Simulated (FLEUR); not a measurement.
```xyz
6
Lattice="5.0071 0.0000 0.0000 0.0000 5.0071 0.0000 0.0000 0.0000 2.8761" Properties=species:S:1:pos:R:3 pbc="T T T"
Ta    2.5036    2.5036    0.0000
Ta    0.0000    0.0000    1.4381
O     3.9320    3.9320    0.0000
O     1.0751    1.0751    0.0000
O     1.4284    3.5787    1.4381
O     3.5787    1.4284    1.4381
```

Space group P4₂/mnm; a structure from a database of computed crystals, not necessarily the ambient phase.

Method: Kohn-Sham DFT of a periodic cell, PBE, all-electron in FLEUR.

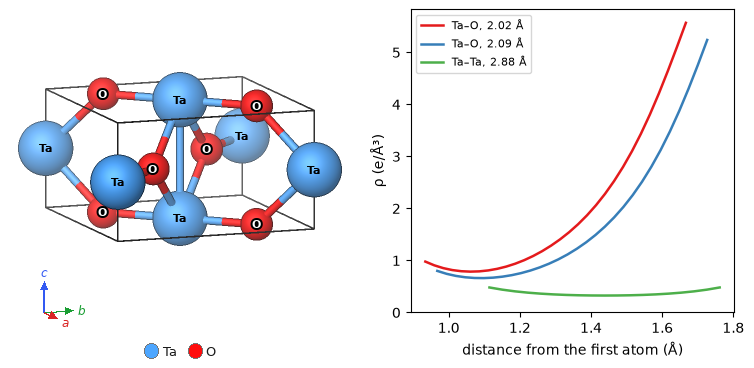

TaO₂. Electron density along straight lines between neighbouring atoms. The curves leave out the atomic cores. The structure is drawn too.

### Compare the contacts.

Ta–O (2.02 Å): the density is about 0.82 e/Å³ at the midpoint.
Ta–O (2.09 Å): the density is about 0.68 e/Å³ at the midpoint.
Ta–Ta (2.88 Å): ρ is about 0.33 e/Å³ halfway.

Time and hardware: the PBE single point behind this (6 atoms in its input) needed 23 min (wall time) on one thread of Arm Neoverse V1. Command: `inpgen -f crystal.txt -profile fastHighL; fleur_MPI`. The host was shared, so the time is rough.
